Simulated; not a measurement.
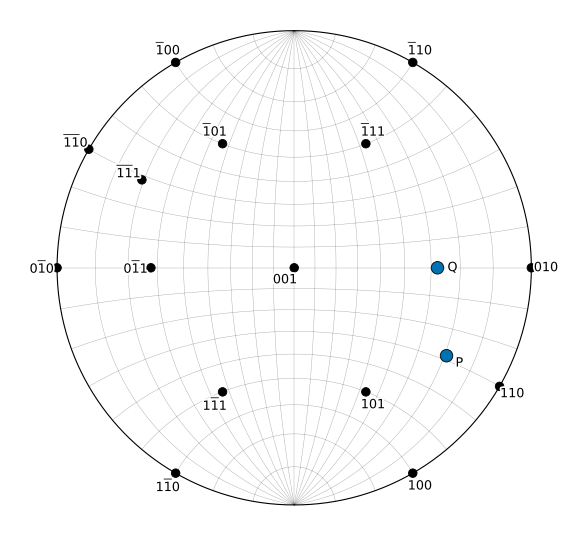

Stereographic projection of plane normals (upper hemisphere) centred on (0 0 1). Crystal: GaSb, coordinates from a relaxation with the program, DFT PBE, scalar-relativistic, plane waves, PAW; the starting structure was generated, so it need not be a known form of this composition. All values are computed from the atomic coordinates in the standard setting (tolerance 0.002 Å).

a = 4.380 Å, b = 4.380 Å, c = 7.219 Å, α = 90.00°, β = 90.00°, γ = 120.00°.

### Index the poles marked P, Q.

P is (1 1 1), in four indices (1 1 −2 1), 73.1° from the centre; Q is (0 1 1), in four indices (0 1 −1 1), 62.3° from the centre.

### What is the angle between the normals of (1 −1 1) and (1 1 1), and what are their d_hkl = 1/|g|?

82.2°; d = 3.358 Å and 2.096 Å.

The PBE cell relaxation behind this (4 atoms in its input) took 78 s of wall time on one thread (processor not recorded). The program was a development build.
